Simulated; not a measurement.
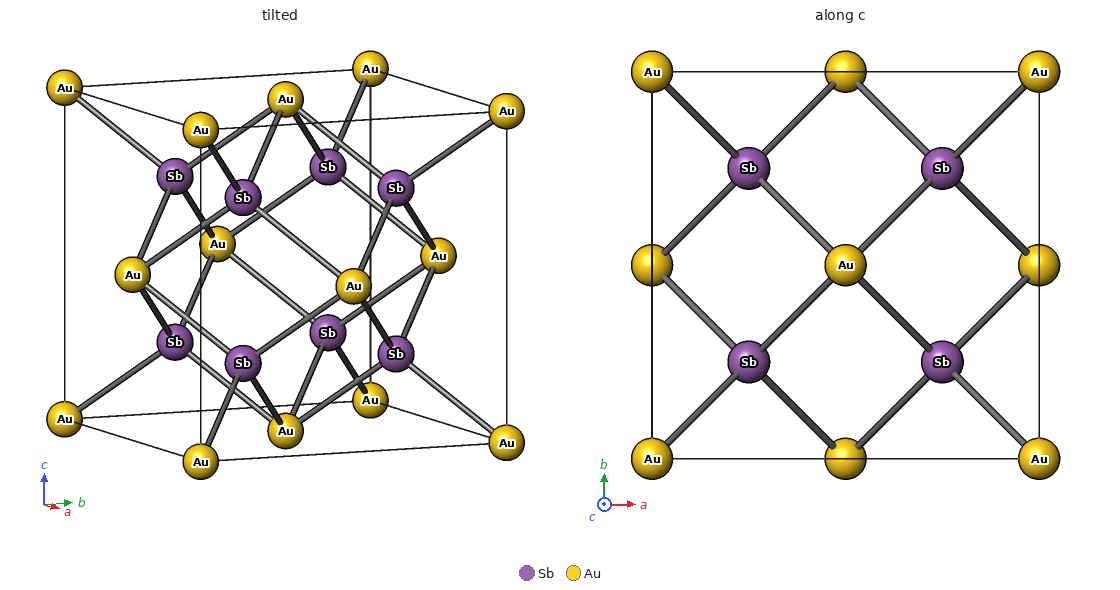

The figure gives a ball-and-stick picture of the atoms, viewed slightly off an axis and along the c axis. The wireframe shows the conventional unit cell. Cell: a = 6.88 Å, b = 6.88 Å, c = 6.88 Å, α = 90.00°, β = 90.00°, γ = 90.00°.

Its origin is a structure as deposited in the Crystallography Open Database. Earlier steps of the study may have refined or changed the cell and positions. It was run through an electronic-structure code as a DFT input.

### Summary of the structure:

Formula: Sb2Au. Its lattice is face-centred cubic, its space group Fm-3m (No. 225). Type of structure: antifluorite. With Z = 4, the cell contains 8 Sb, 4 Au. Each Sb has four Au in a tetrahedral arrangement at about 3.0 Å. Au is coordinated by eight Sb in a cubic arrangement at about 3.0 Å. The bonds build a three-dimensional framework.

Calculation details: unnamed code, DFT PBEsol, scalar-relativistic, plane waves, PAW; a basis cut at 420 eV, k-points about 0.16 Å⁻¹ apart, Gaussian smearing of 0.1 eV, no spin polarisation.

### What does the calculation say: metal or gapped?

No gap: in this calculation bands cross the Fermi level.

### What charge does Bader's analysis assign to each element?

Sb +0.33 e; Au -0.66 e.

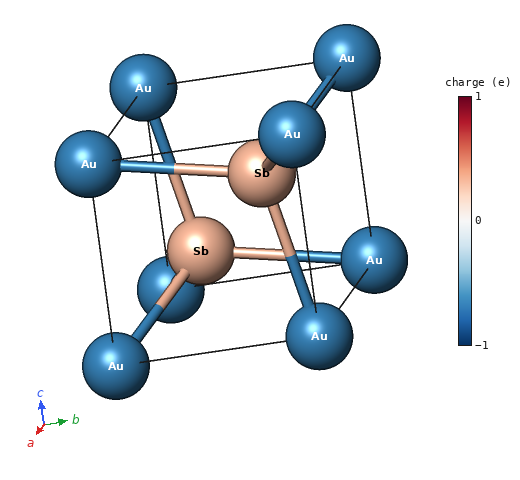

The atoms coloured by those charges. The run's cell of 3 atoms is drawn, so axes and origin can differ from the first picture.

### Do the forces and the stress vanish for this geometry?

No. All forces vanish to within 0.01 eV/Å. The pressure is -3.5 GPa, so the cell would contract.

Timing: the PBEsol single point behind this (3 atoms in its input) needed 42 s (wall time) on one thread of Arm Neoverse V1. Launch command: `dft run input.yaml --threads 1 --pin off --max-ram 2560MiB --backend cpu --events-out ev --progress --plain --runs-dir out`. The host was shared, so the time is rough. The program was a development build.
